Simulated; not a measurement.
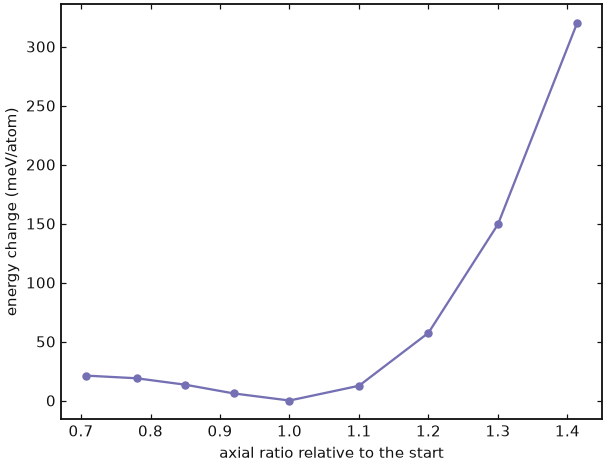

Plotted: energy change against relative axial ratio.

Calculation: deformation of a crystal at fixed volume, lengths along the axis scaled against those across it, fractional coordinates fixed, by plane-wave density functional theory with PAW datasets, free energies less that of the undisturbed cell, pressure positive in compression; scalar-relativistic. Level: r2SCAN, no spin polarisation.

For which of these solids was it computed?
A. Au, Fm-3m (No. 225), 17.1 Å³/atom, path tetragonal
B. Ti₃Al, P-6m2 (No. 187), 17.0 Å³/atom, path axial
C. Ag, R-3m (No. 166), 17.3 Å³/atom, path axial

A, Au: energy change from 0 meV/atom to 320 meV/atom. The others give: Ti₃Al, energy change from 0 meV/atom to 170 meV/atom; Ag, energy change from 0 meV/atom to 120 meV/atom.

For Ag, limits of the calculation: the atomic fractions, and in a volume scan the shape, are frozen while scaling, which makes layered, chain and framework solids too stiff.

For Au, limits of the calculation: reference crystal is not relaxed.

For Ti₃Al, limits of the calculation: the atomic fractions, and in a volume scan the shape, are frozen while scaling, which makes layered, chain and framework solids too stiff.

Cost: 20 of the runs behind this (r2SCAN single point) needed 6.1 s to 3.2 min of wall time each (median 2.1 min), on one thread of various Intel Xeon processors. Launch command: `dft run input.yaml --threads 1 --pin off --max-ram 2560MiB --backend cpu --events-out ev --progress --plain --runs-dir out`. The hosts were shared, so the times are rough. The program was a development build.
